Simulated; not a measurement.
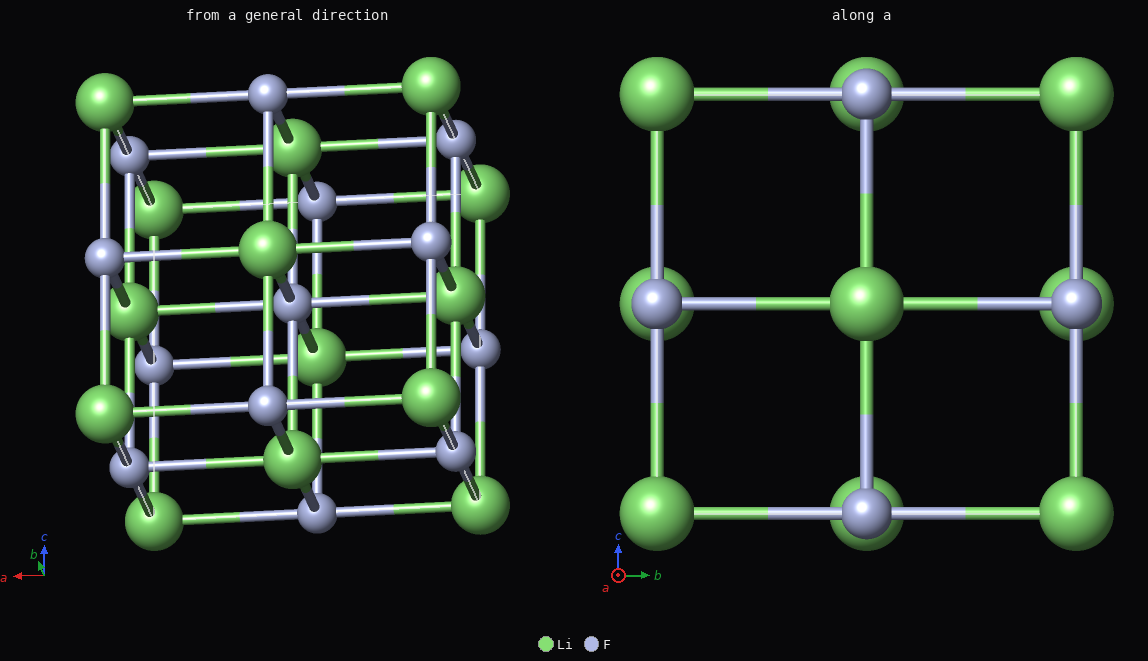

Crystal structure, ball-and-stick style, seen from a general direction and along the a axis. The edges of the conventional unit cell are marked.

Sticks mark F–Li up to 2.41 Å (cut-off distances).

Find the formula by counting the atoms in the cell.

LiF. The cell holds 4 Li, 4 F, counting shared atoms by their share.

Identify the Bravais lattice.

Face-centred cubic.

What is the Hermann-Mauguin symbol of the space group?

Fm-3m (No. 225), with Li on 4a and F on 4b.

What is the name of this structure type?

Rock salt (NaCl type).

Give the coordination environment of F.

Each F has six Li in an octahedral arrangement.

In how many dimensions do the bonds extend?

The bonds build a three-dimensional framework.

The cell started as a measured structure from the Crystallography Open Database, with elements exchanged, so it need not be a known form of the compound. The geometry comes from a coarse first relaxation with DFT PBE, scalar-relativistic, plane waves, PAW.

Timing: the PBE cell relaxation behind this (2 atoms in its input) took 1.9 s of wall time on one thread of Intel Xeon 6975P-C (Granite Rapids), with a peak memory of 0.3 GiB. The host was shared with other jobs. The program was a development build.
